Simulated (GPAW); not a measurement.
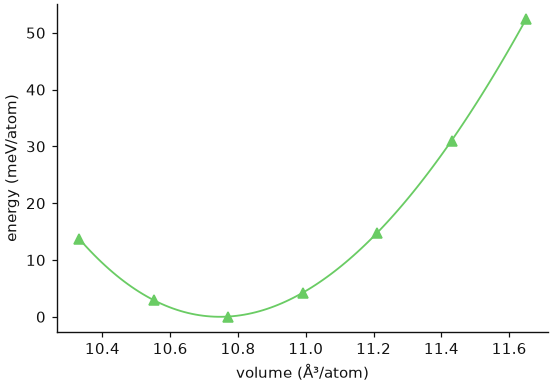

The figure shows the energy against volume.

Computed with GPAW 26.7.0: PAW DFT in plane waves, on a grid or in atomic orbitals, no spin polarisation; energies at scaled volumes of the given cell, shape and fractions fixed, counted from the fit's minimum, third-order Birch-Murnaghan fit. Level: PBEsol.

For which of these solids was it computed?
A. AgRh, P-6m2 (No. 187)
B. TiAl, P4/mmm (No. 123)
C. ZrO₂, Fm-3m (No. 225)

Answer. C, ZrO₂: energy from 0.04 meV/atom to 52.39 meV/atom, V0 10.75 Å³/atom, B0 255 GPa. The others give: AgRh, energy from 0 meV/atom to 109 meV/atom, V0 15.12 Å³/atom, B0 187 GPa; TiAl, energy from 0.63 meV/atom to 44.46 meV/atom, V0 15.85 Å³/atom, B0 121 GPa.

For AgRh, limits of the calculation: the fit and the printed pressures may not fully agree, or the minimum may lie near the end of the range; the atomic fractions, and in a volume scan the shape, are frozen while scaling, which makes layered, chain and framework solids too stiff.

For TiAl, limits of the calculation: the atomic fractions, and in a volume scan the shape, are frozen while scaling, which makes layered, chain and framework solids too stiff.

Timing: 3 timed runs behind this (PBEsol equation of state; inputs of 2 to 3 atoms) took 1.8 to 3 min of wall time each, on one thread of Arm Neoverse V2 or Intel Xeon Platinum 8488C (Sapphire Rapids). The hosts were shared with other jobs, which can slow a run.
